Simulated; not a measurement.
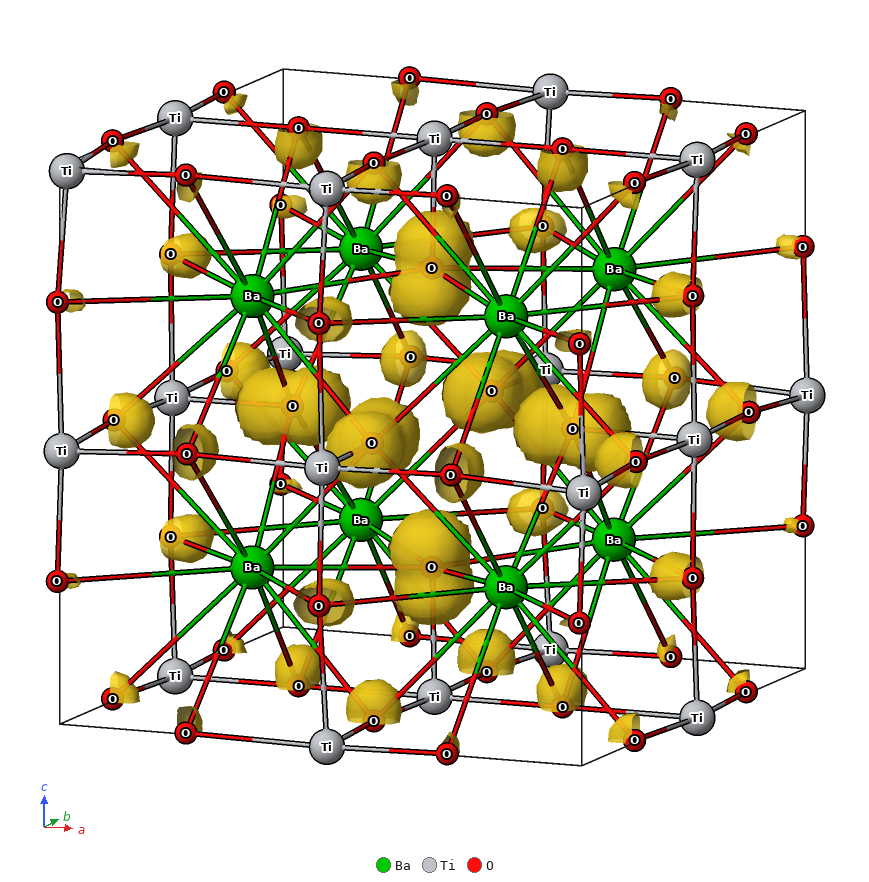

The picture shows: A titanium vacancy in BaTiO3 (40-site supercell, relaxed). Spin density (up less down): yellow surfaces at +0.08, none at −0.08 e/Å³, in the supercell (defect at the centre) seen slightly off an axis.

Host space group Pm-3m; k mesh 2×2×2, Gaussian smearing of 0.05 eV; spin-polarised. Periodic copies of the defect are only 8.0 Å apart, so its states may overlap. The defect started at one place with small seeded moments; other sites and spin states weren't tried.

All numbers below come from an electronic-structure code, DFT PBE, scalar-relativistic, plane waves, PAW.

Core electrons are frozen (PAW), so the fields are smoothed inside the atomic spheres.

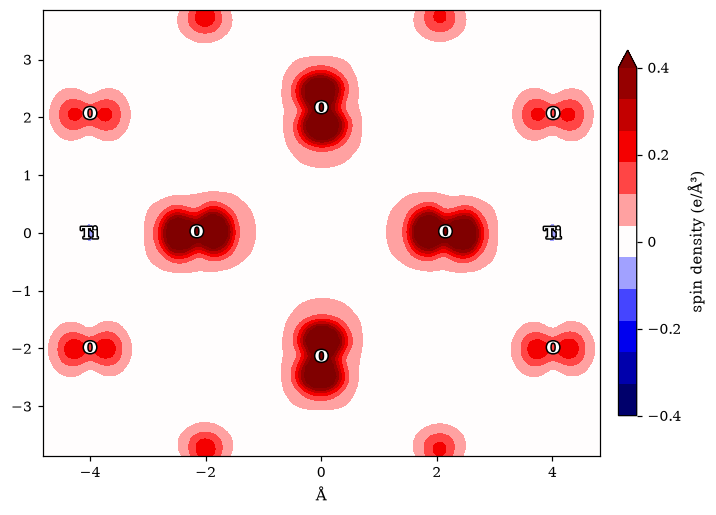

Second picture: a map on a plane through the defect site (centre) and two of its neighbours; periodic copies of the defect may show near the edges.

> What does the spin density show?

The supercell carries 3.8 μB, not a whole number, so levels are partly filled under the smearing.
The unpaired spin is partly localised: about 45 % of it stands above the even share that like atoms far from the site hold, and about 60 % lies on the six atoms within 2.2 Å of the site, out of 39. The largest shares are on six O atoms 2.2 Å from the site (60 % together).
Shares are sums over atomic cells sized by the Bader volumes.
The cell has no gap at its Fermi level, so the moment rests on partly filled levels; PBE's spreading of carriers and the small cell can cause this, and an isolated defect may keep a whole moment.
Semilocal functionals tend to spread such a state over equivalent atoms; it may sit on fewer of them in truth.
Semilocal functionals spread out holes in oxides and halides, where they can trap themselves on one or two anions.
The cell has no gap at its Fermi level, and in so small a cell a shallow state also piles up near the site, so this doesn't show a bound level.

Cost: 3 timed runs behind this (inputs of 39 to 40 atoms) took 6.6 s to 9.2 min of wall time each, on 4 threads of Arm Neoverse V2. Launch command: `dft run input.yaml --threads 4 --pin off --max-ram 10240MiB --backend cpu --events-out ev --progress --plain --runs-dir out`. The hosts were shared with other jobs. The program was a development build.
